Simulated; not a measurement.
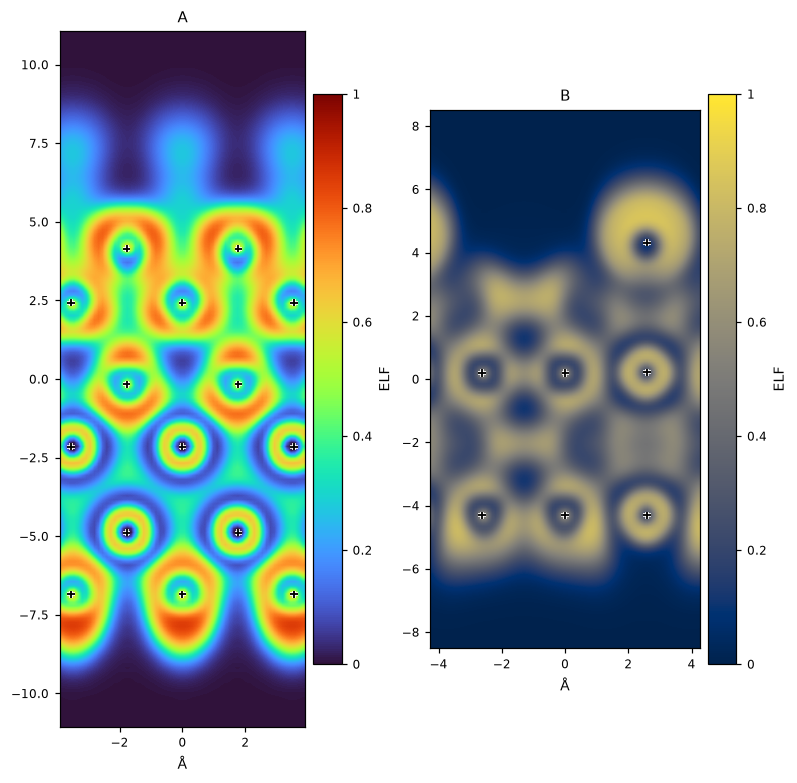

The ELF of 2 systems, each on a plane through atoms (crosses mark nuclei in the plane).

Method: DFT PBEsol, scalar-relativistic, plane waves, PAW.

System 1: Ti4Si9 (slab), the (100) plane of the calculation cell, a cut from vacuum to vacuum. Relaxed with some atoms held in place (force components of up to 0.9 eV/Å remain on those); computed without spin polarisation.

```xyz
13
Lattice="3.5170 0.0000 0.0000 0.0000 3.5556 0.0000 0.0000 0.0000 30.3829" Properties=species:S:1:pos:R:3 pbc="T T T"
Si    0.0000    0.8889    8.4999
Si    1.7585    2.6667    8.5075
Ti    1.7585    0.8889   10.4730
Si    0.0000    2.6667   11.0402
Si    0.0000    0.8889   12.6414
Ti    1.7585    2.6667   13.2087
Si    1.7585    0.8889   15.1832
Si    0.0000    2.6667   15.1978
Ti    0.0000    0.8889   17.1448
Si    1.7585    2.6667   17.7895
Si    1.7585    0.8889   19.5079
Ti    0.0000    2.6667   19.7717
Si    0.0000    2.6667   22.2135
```

System 2: Si8Mo4Se (slab), the (110) plane of the calculation cell, a cut from vacuum to vacuum. Relaxed with some atoms held in place (force components of up to 1.6 eV/Å remain on those); computed without spin polarisation.

Which map belongs to which system?

Panel A is system 1, Ti4Si9: the plane holds Si and Ti. Si–Si (2.47 Å): the ELF peaks at about 0.70 between the atoms. Panel B is system 2, Si8Mo4Se: the plane holds Si, Mo and Se.

Timing: of two timed runs behind this (PBEsol relaxation; inputs of 13 atoms), the shorter took 5.5 min of wall time and the longer 11 min, on one thread of Intel Xeon Platinum 8375C (Ice Lake). Launch command: `dft run input.yaml --threads 1 --pin off --max-ram 2560MiB --backend cpu --events-out ev --progress --plain --runs-dir out`. The hosts were shared with other jobs. The program was a development build.
